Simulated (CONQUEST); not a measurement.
## Energy of ZrB₂ along an even scaling of the cell

System: ZrB₂ (P6/mmm, 6 atoms in the cell).
Method: Kohn-Sham DFT of a periodic cell, PBEsol, PseudoDojo NC PBEsol, no spin polarisation (CONQUEST 1.3).

The 7 runs differ only in the geometry, by an even scaling of the cell at fixed fractional positions. The structure derives from an entry of the Crystallography Open Database.

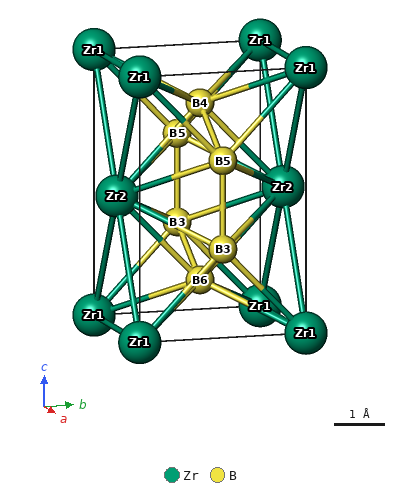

Figure 1. The structure of run 4 (ball-and-stick view of the cell of the calculation, seen slightly off an axis; atoms are numbered from 1 in the order of the input). An atom can appear more than once, as a periodic image.

## Input of run 4
```
IO.Title ZrB2
IO.Coordinates coords.dat
IO.FractionalAtomicCoords T
IO.Iprint 2
IO.Iprint_init 1
General.NumberOfSpecies 2
General.PseudopotentialType hamann
AtomMove.TypeOfRun static
AtomMove.FullStress T
Grid.PointsAlongX 32
Grid.PointsAlongY 36
Grid.PointsAlongZ 60
DM.SolutionMethod diagon
Diag.MPMesh T
Diag.GammaCentred T
Diag.MPMeshX 8
Diag.MPMeshY 8
Diag.MPMeshZ 5
Diag.kT 0.00183747
minE.SCTolerance 1e-6
SC.MaxIters 100
IO.AtomChargeOutput T
%block ChemicalSpeciesLabel
1 91.220 Zr
2 10.810 B
%endblock
```

Command:
```bash
OMP_NUM_THREADS=1 Conquest
```

Lattice vectors (Å) and fractional positions of run 4:
```
   3.170000    0.000000    0.000000
   0.000000    3.533000    0.000000
   0.000000    0.000000    5.490601
Zr  0.000000  0.000000  0.000000
Zr  0.500000  0.000000  0.500000
B   0.000000  0.500000  0.333333
B   0.500000  0.500000  0.833333
B   0.000000  0.500000  0.666667
B   0.500000  0.500000  0.166667
```

Run 5 has the same physical settings and fractional positions; its lattice vectors (Å) are:
```
   3.190994    0.000000    0.000000
   0.000000    3.556398    0.000000
   0.000000    0.000000    5.526964
```

## Results, with one run withheld

| run | volume per atom (Å³) | free energy per atom, from the lowest run given (meV) | pressure (GPa) |
| --- | --- | --- | --- |
| 1 | 9.634 | 22.92 | 14.98 |
| 2 | 9.839 | 7.79 | 8.74 |
| 3 | 10.044 | 0.34 | 2.96 |
| 4 | 10.249 | 0.00 | −2.20 |
| 5 | 10.454 | ? | ? |
| 6 | 10.659 | 17.24 | −10.99 |
| 7 | 10.864 | 33.90 | −14.86 |

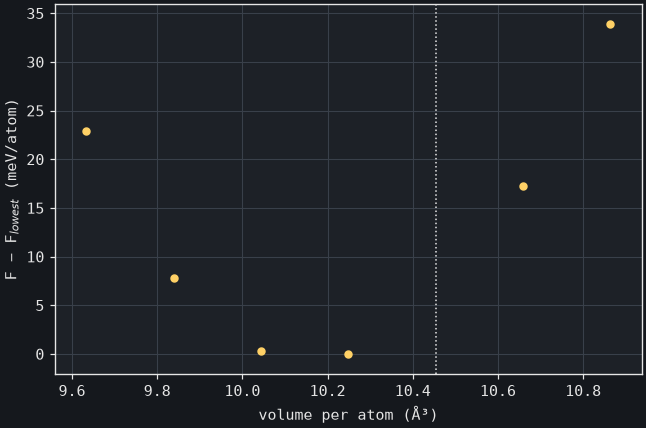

Figure 2. Free energy per atom of the runs given; the dotted line marks run 5.

What should run 5 give?

A cubic polynomial in V^(−2/3) (the Birch–Murnaghan form), fitted to the 6 runs given, misses them by at most 0.06 meV per atom. With x = V^(−2/3) − 0.21262 Å⁻², it reads F = −0.54846 − 450.39 x + 3.9871e+05 x² + 1.2005e+05 x³ (meV per atom). At run 5 it gives 5.78 meV per atom, and the run itself gives 5.79. The slope of the fit gives a pressure −dF/dV of −6.85 GPa there, and the run prints −6.76 GPa. The two needn't agree exactly: the fit is approximate, and the printed stress is taken on a finite basis. The fit has its minimum at 10.159 Å³ per atom, where V d²F/dV² gives 254 GPa. Cell shape and fractional positions are held, so this is the stiffness under even scaling; the relaxed bulk modulus wasn't computed.

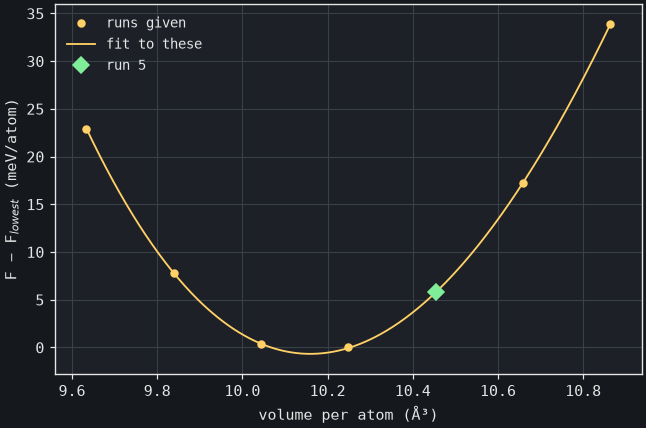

Figure 3. The fit and the withheld run.

## Some lines of the output (run 5)
```
[...]
          DFT Total Energy                 :      -113.109919636400448 Ha
          Free Energy (E-TS)               :      -113.136828627820165 Ha
          DFT Total Energy                 :      -113.135988522229241 Ha
          Free Energy (E-TS)               :      -113.136588784638974 Ha
          DFT Total Energy                 :      -113.136204170733123 Ha
          Free Energy (E-TS)               :      -113.136530945735927 Ha
          DFT Total Energy                 :      -113.136310313737923 Ha
          Free Energy (E-TS)               :      -113.136528260475515 Ha
          DFT Total Energy                 :      -113.136313083097477 Ha
          Free Energy (E-TS)               :      -113.136528878771884 Ha
          DFT Total Energy                 :      -113.136313691600222 Ha
      | Free Energy as E-TS      =      -113.136528878771884 Ha
      |* DFT total energy        =      -113.136313691600222 Ha
    force: Average pressure:     -6.75595551 GPa
```

Notes: With a small basis of atomic orbitals these values can differ much from converged plane-wave results.

Cost: 7 timed runs behind this (PBEsol equation of state) took 2.4 to 3.1 min of wall time each (median 2.7 min), on one thread of Intel Xeon 6975P-C (Granite Rapids). The hosts were shared, so the times are rough.
